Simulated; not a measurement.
Cell and atoms:

```
Ta
1.0
     3.44802    0.00000    0.00000
    -1.72401    2.98607    0.00000
     0.00000    0.00000    5.29711
Ta
2
Cartesian
  0.0000 1.9907 3.9728
  1.7240 0.9954 1.3243
```

Q: Interpret the file: composition, symmetry and coordination.

A: The element is tantalum. The symmetry is that of P6_3/mmc (No. 194), on a primitive hexagonal lattice. The arrangement is known as hexagonal close-packed (Mg type). The cell holds two atoms. Ta bonds to twelve Ta in an anticuboctahedral arrangement at 3.31 to 3.45 Å. The bonds build a three-dimensional framework.

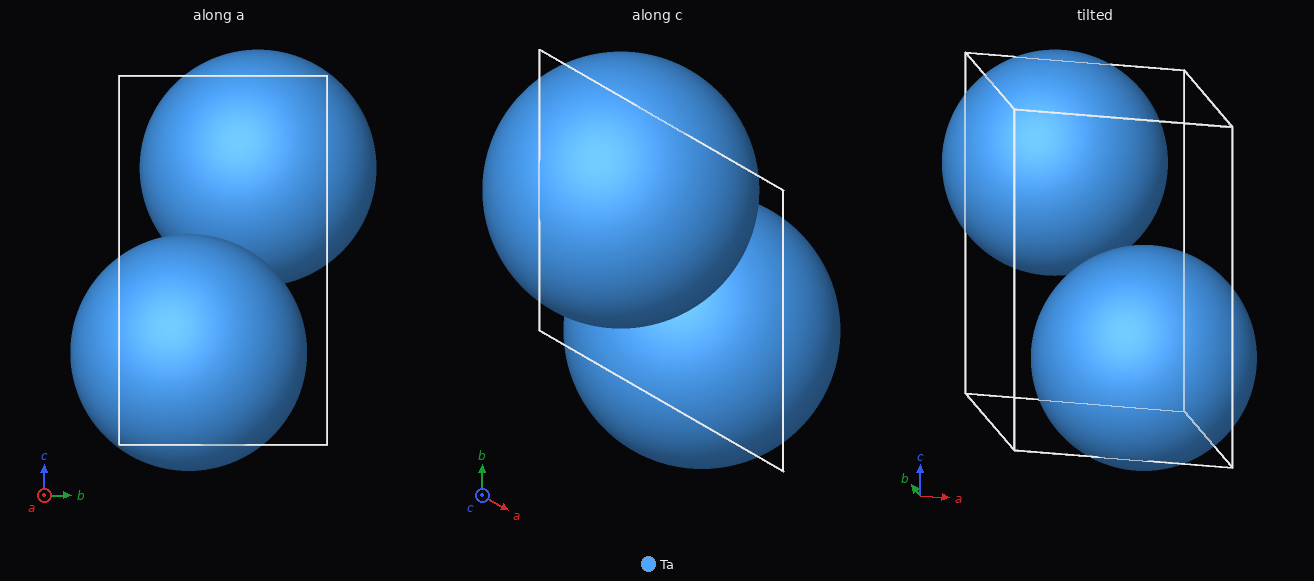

The crystal in a space-filling representation, seen along the a axis, along the c axis and slightly off an axis. The conventional unit cell is outlined; an atom on or near a face, edge or corner is repeated at each equivalent position. Colours: tantalum blue.

The structure comes from a structure as deposited in the Crystallography Open Database, with elements exchanged, so it need not be a known form of the compound. The cell was then strained or its atoms displaced on purpose. It was run through an electronic-structure code as a DFT input.

At this level of theory the cell isn't at rest (stretched, at -36 GPa), so its distances can differ from those at equilibrium, the more so the softer the solid.

Timing: the PBEsol single point behind this (2 atoms in its input) took 23 s of wall time on one thread (processor not recorded). Launch command: `dft run input.yaml --threads 1 --pin off --max-ram 1331MiB --backend cpu --events-out ev --progress --plain --runs-dir out`. The program was a development build.
